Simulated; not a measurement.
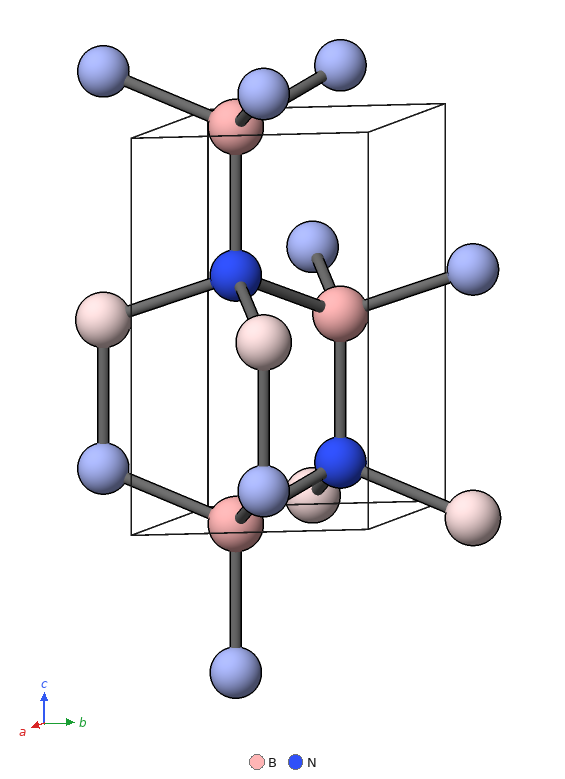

Ball-and-stick representation of a periodic structure, projected slightly off an axis. Thin lines show the conventional unit cell, with boundary atoms drawn in all their periodic places. Neighbours across the faces are drawn wherever a bond reaches them, in fainter colours.

Unit-cell dimensions: a = 2.51 Å, b = 2.51 Å, c = 4.15 Å, α = 90.00°, β = 90.00°, γ = 120.00°.

Bond cut-offs: B–N up to 1.80 Å (cut-off distances).

Question: What is the chemical formula?

Answer: BN. The cell holds 2 B, 2 N, counting shared atoms by their share.

Question: Name the space group.

Answer: P6_3mc (No. 186), with B on 2b and N on 2b.

Question: Which structure type is it?

Answer: Wurtzite.

Origin of the cell: a structure listed in the Materials Project. The cell was then strained or its atoms displaced on purpose. An electronic-structure calculation with the program was run on it.

The PBE phonon run behind this needed 58 s on one thread of AMD EPYC 7R43 (Zen 3), with a peak memory of 0.64 GiB. The host was shared, so the time is rough. The program was a development build.
